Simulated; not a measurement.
A series of calculations on TiC

### Vibrations

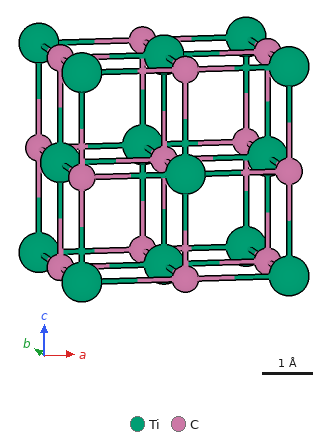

Lattice vibrations of a crystal of TiC relaxed at 11 GPa, space group Fm-3m (No. 225), at the zone centre. The picture is a ball-and-stick view of the conventional cell (4 times the calculation's cell), seen slightly off an axis. Lengths and directions refer to the drawn axes.

The calculation used an electronic-structure code, DFT PBE, scalar-relativistic, plane waves, PAW. (plane-wave cutoff 420 eV; k-point mesh 16 × 16 × 16; occupations fermi dirac; smearing width 0.15 eV; target pressure 11 GPa; no spin polarisation)

The frequencies depend somewhat on the k-mesh and the smearing.

Q: Which optical modes does it have, at what frequencies, and is it stable there?

A: The calculation's cell holds 2 atoms, so there are 3 optical modes, in 1 level. The optical modes span T₁u. No level is unstable.

```tsv
level	symmetry	frequency (cm⁻¹)	activity
1	T₁u	554	infrared-active
```

In this calculation the crystal has no gap, so free carriers would screen its infrared response.

The modes drawn as arrows (one member of each degenerate set):

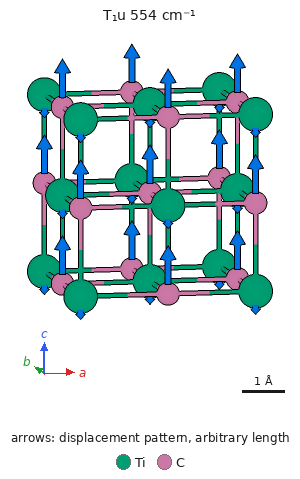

### Vibrations

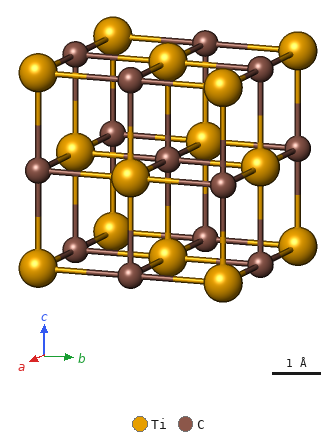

Phonons of crystalline TiC relaxed at 22 GPa, at the zone centre. A ball-and-stick model of the conventional cell (4 times the calculation's cell), seen slightly off an axis. Lengths and directions refer to the drawn axes.

All numbers below come from DFT PBE, scalar-relativistic, plane waves, PAW. Set-up: plane-wave cutoff 420 eV; k-point mesh 18 × 18 × 18; occupations fermi dirac; smearing width 0.15 eV; target pressure 22 GPa; no spin polarisation.

The frequencies depend somewhat on the k-mesh and the smearing.

Q: Which optical modes does it have, at what frequencies, and is it stable there?

A: The calculation's cell holds 2 atoms, so there are 3 optical modes, in 1 level. The optical modes span T₁u. No level is unstable.

```
level  symmetry  frequency (cm⁻¹)         activity
    1       T₁u               589  infrared-active
```

In this calculation the crystal has no gap, so free carriers would screen its infrared response.

The displacement patterns (one member of each degenerate set):

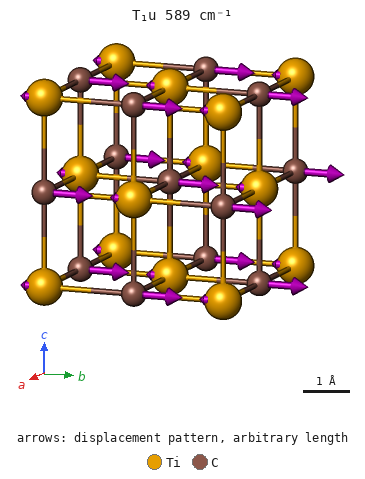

### Softest mode

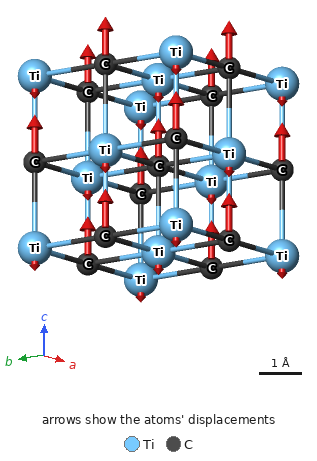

The lowest optical mode of crystalline TiC relaxed at 5 GPa, space group Fm-3m (No. 225), at the zone centre. Displacements are drawn as red arrows; their common scale and sign are arbitrary. A ball-and-stick model of the conventional cell (4 times the calculation's cell), seen from a free direction. Lengths and directions refer to the drawn axes.

Computed with DFT PBE, scalar-relativistic, plane waves, PAW.

The input:
```yaml
crystal:
  lattice:
    - [0.0, 2.1528412076, 2.1528412076]
    - [2.1528412076, 0.0, 2.1528412076]
    - [2.1528412076, 2.1528412076, 0.0]
  atoms:
    - { symbol: Ti, position: [0.0, 0.0, 0.0] }
    - { symbol: C, position: [0.5, 0.5, 0.5] }
basis:
  ecutwfc: 420
kpoints:
  mp_grid: { grid: [16, 16, 16] }
hamiltonian:
  xc: pbe
scf:
  occupations: { method: fermi_dirac, width: 0.15 }
output:
  eigenvalues: true
phonons:
  method: dfpt
  eigenvectors: true
```

Command:
```bash
dft run input.yaml --threads 1 --pin off --max-ram 3072MiB --backend cpu --events-out ev --progress --plain --runs-dir out
```

The frequencies depend somewhat on the k-mesh and the smearing.

### Is the structure stable against all modes at this point?

Yes: this softest mode has a real frequency, and so have all others here. That speaks for this wave vector alone: the rest of the zone isn't judged here. This is the T₁u mode (triply degenerate; one member of the set is drawn) at 533 cm⁻¹, the only optical level, infrared-active by symmetry. The C sublattice moves against the Ti sublattice, along c; it stretches short C–Ti bonds (2.15 Å); the kinetic energy is shared as C 80 %, Ti 20 %. In this calculation the crystal has no gap, so free carriers would screen its infrared response.

Timing: 3 timed runs behind this (PBE phonon) needed 23 to 29 s of wall time each, on one thread of Intel Xeon Platinum 8259CL (Skylake/Cascade Lake). The hosts were shared, so the times are rough. The program was a development build.
